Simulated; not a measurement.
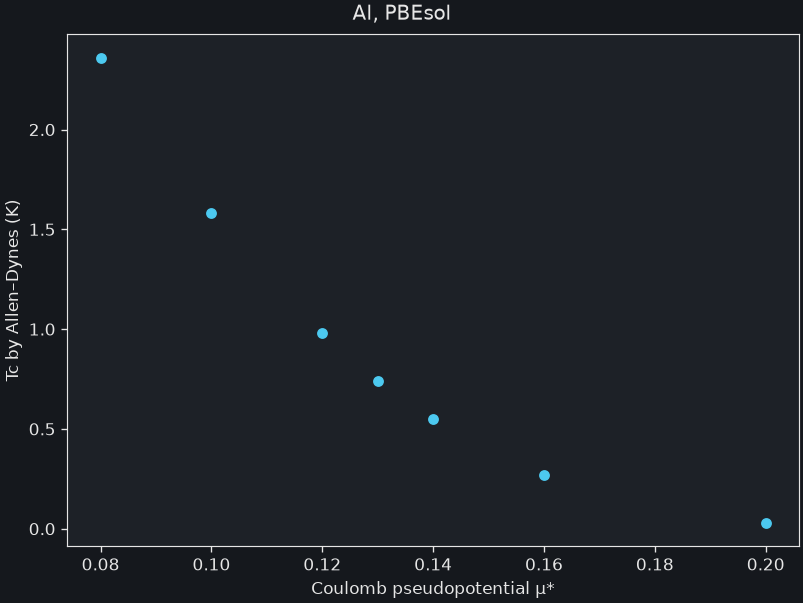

The figure shows the Tc by Allen–Dynes against Coulomb pseudopotential μ* for Al, space group Fm-3m (No. 225).

Starting cell:
```yaml
crystal:
  lattice:
    - [0.00000, 2.00823, 2.00823]
    - [2.00823, 0.00000, 2.00823]
    - [2.00823, 2.00823, 0.00000]
  atoms:
    - { symbol: Al, position: [0.00000, 0.00000, 0.00000] }
```

Method: superconducting transition temperature from harmonic electron-phonon coupling by linear response against the Coulomb pseudopotential at the given energy, zero where none is found over 0.1 K, no spin-orbit coupling; plane waves with PAW datasets, Γ-centred k mesh. Level: PBEsol.

- wave cutoff: 420 eV
- k mesh: 20×20×20
- occupations: Fermi–Dirac
- smearing width: 0.15 eV
- pressure: 0 GPa
- phonon method: linear response
- q mesh: 4×4×4
- fine mesh: 24×24×24
- mu star energy: 28.6 meV

From this curve and the settings, what does the calculation give for the Tc by anisotropic Eliashberg theory at the same points?

The Tc by anisotropic Eliashberg theory falls from 2.28 K at Coulomb pseudopotential μ* 0.08 to 0.00 K at 0.20.

```json
{"Coulomb pseudopotential μ*": "0.08", "Tc by anisotropic Eliashberg theory (K)": "2.28"}
{"Coulomb pseudopotential μ*": "0.10", "Tc by anisotropic Eliashberg theory (K)": "1.50"}
{"Coulomb pseudopotential μ*": "0.12", "Tc by anisotropic Eliashberg theory (K)": "0.92"}
{"Coulomb pseudopotential μ*": "0.13", "Tc by anisotropic Eliashberg theory (K)": "0.70"}
{"Coulomb pseudopotential μ*": "0.14", "Tc by anisotropic Eliashberg theory (K)": "0.52"}
{"Coulomb pseudopotential μ*": "0.16", "Tc by anisotropic Eliashberg theory (K)": "0.26"}
{"Coulomb pseudopotential μ*": "0.20", "Tc by anisotropic Eliashberg theory (K)": "0.00"}
```

Limits of the calculation: fine mesh not converged; levels loosely converged; metal sensitive to the k mesh.

Cost: the PBEsol phonon run behind this took 3.5 min on 2 threads (processor not recorded). The program was a development build.
